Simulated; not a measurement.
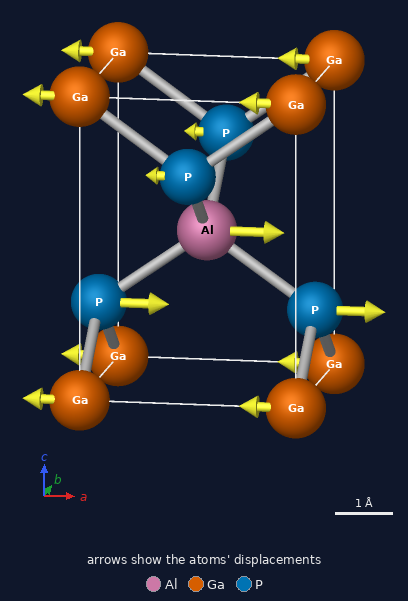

The lowest optical mode of a crystal of AlGaP$_{2}$, space group P-4m2 (No. 115), at the zone centre. The yellow arrows are the displacements of the atoms (eigenvector over the root of the mass), of arbitrary overall length and sign. The picture is a ball-and-stick view of the cell of the calculation, seen slightly off an axis.

The calculation used DFT PBE, scalar-relativistic, plane waves, PAW.

The input:
```yaml
crystal:
  lattice:
    - [3.8962596134, 0.0, 0.0]
    - [0.0, 3.8962596134, 0.0]
    - [0.0, 0.0, 5.5028672781]
  atoms:
    - { symbol: Al, position: [0.5, 0.5, 0.5] }
    - { symbol: Ga, position: [0.0, 0.0, 0.0] }
    - { symbol: P, position: [0.0, 0.5, 0.2511740898] }
    - { symbol: P, position: [0.5, 0.0, 0.7488259102] }
basis:
  ecutwfc: 420
kpoints:
  mp_grid: { grid: [8, 8, 6] }
hamiltonian:
  xc: pbe
scf:
  occupations: { method: fixed }
output:
  eigenvalues: true
phonons:
  method: dfpt
  dielectric: true
  rigid_motions: translations
  eigenvectors: true
  qmesh: [2, 2, 1]
  temperatures: { t_max: 1000, t_step: 100 }
  qpath:
    path:
      - [[0.0, 0.0, 0.0], [0.0, 0.5, 0.0], [0.5, 0.5, 0.0], [0.0, 0.0, 0.0], [0.0, 0.0, 0.5], [0.0, 0.5, 0.5], [0.5, 0.5, 0.5], [0.0, 0.0, 0.5]]
      - [[0.0, 0.5, 0.0], [0.0, 0.5, 0.5]]
      - [[0.5, 0.5, 0.0], [0.5, 0.5, 0.5]]
    npoints: 8
```

Command:
```bash
dft run input.yaml --threads 1 --pin off --max-ram 2560MiB --backend cpu --events-out ev --progress --plain --runs-dir out
```

Frequencies are those without the non-analytic (LO–TO) term.

Is this crystal at a minimum with respect to the drawn distortion?

Answer. Yes: this softest mode has a real frequency, and so have all others here. That speaks for this wave vector alone: the rest of the zone isn't judged here. This is the E mode (doubly degenerate; one member of the set is drawn) at 123 cm⁻¹, the lowest optical level, infrared- and Raman-active by symmetry. All motion is along a; it mainly bends the Al–P, Ga–P bonds; the kinetic energy is shared as P 35 %, Al 33 %, Ga 32 %. Its infrared intensity is 0.087 (D/Å)²/amu for the set.

Cost: the PBE phonon run behind this took 7.1 min of wall time on one thread of Intel Xeon Platinum 8488C (Sapphire Rapids), with a peak memory of 1.5 GiB. The host was shared with other jobs. The program was a development build.
